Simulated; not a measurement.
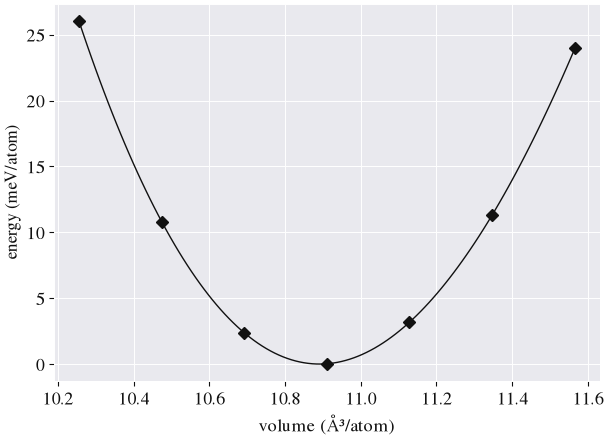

The picture above shows the energy against volume for AlGaN₂, space group P-4m2 (No. 115).

Structure:
```cif
data_structure
_symmetry_space_group_name_H-M 'P 1'
_symmetry_Int_Tables_number 1
_cell_length_a 3.1409
_cell_length_b 3.1409
_cell_length_c 4.4238
_cell_angle_alpha 90.000
_cell_angle_beta 90.000
_cell_angle_gamma 90.000
_cell_volume 43.64
loop_
_atom_site_label
_atom_site_type_symbol
_atom_site_fract_x
_atom_site_fract_y
_atom_site_fract_z
_atom_site_occupancy
Ga1 Ga 0.00000 0.00000 0.00000 1
Al1 Al 0.50000 0.50000 0.50000 1
N1 N 0.00000 0.50000 0.26174 1
N2 N 0.50000 0.00000 0.73826 1
```

Calculation: plane-wave DFT, no spin polarisation; energies at scaled volumes of the given cell, shape and fractions fixed, counted from the fit's minimum, third-order Birch-Murnaghan fit. Level: r2SCAN.

- k mesh: 9×9×6
- occupations: Fermi–Dirac
- smearing width: 0.05 eV
- potentials: built-in PAW
- wave cutoff: 500 eV
- density cutoff: 2000 eV

This calculation gives: equilibrium volume 10.89 Å³/atom and bulk modulus 204 GPa.

Now the level changes from r2SCAN to LDA. The second calculation uses wave cutoff 420.0 eV. How do these quantities change?

The equilibrium volume falls from 10.89 to 10.64 Å³/atom (−2.3 %) and the bulk modulus hardly changes (204 and 206 GPa).

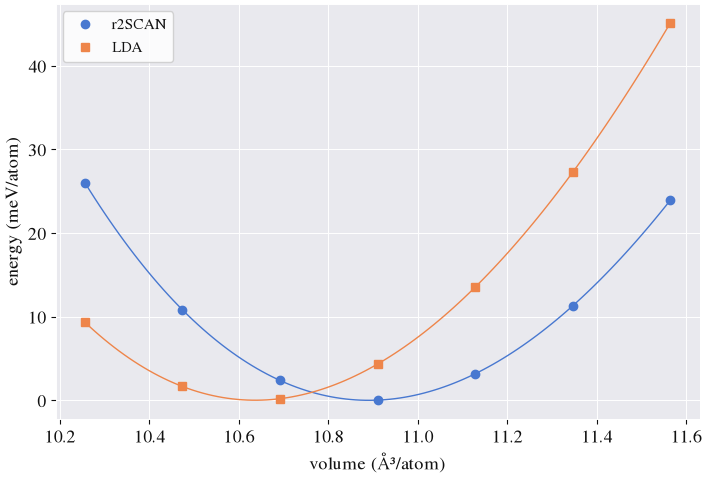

The two results together.

For both, limits of the calculation: the atomic fractions, and in a volume scan the shape, are frozen while scaling, which makes layered, chain and framework solids too stiff.

V0 and the bulk modulus come from third-order Birch–Murnaghan fits.

Wall-clock times with 4 atoms in the input: LDA single point (7 runs), 2.7 to 3.8 s each; r2SCAN single point (7 runs), 6.1 to 7.7 s each; LDA equation of state, 20 s; r2SCAN equation of state, 48 s. They ran on 2 threads of Arm Neoverse V1. Each time covers all that its run computed. The hosts were shared with other jobs. The program was a development build.
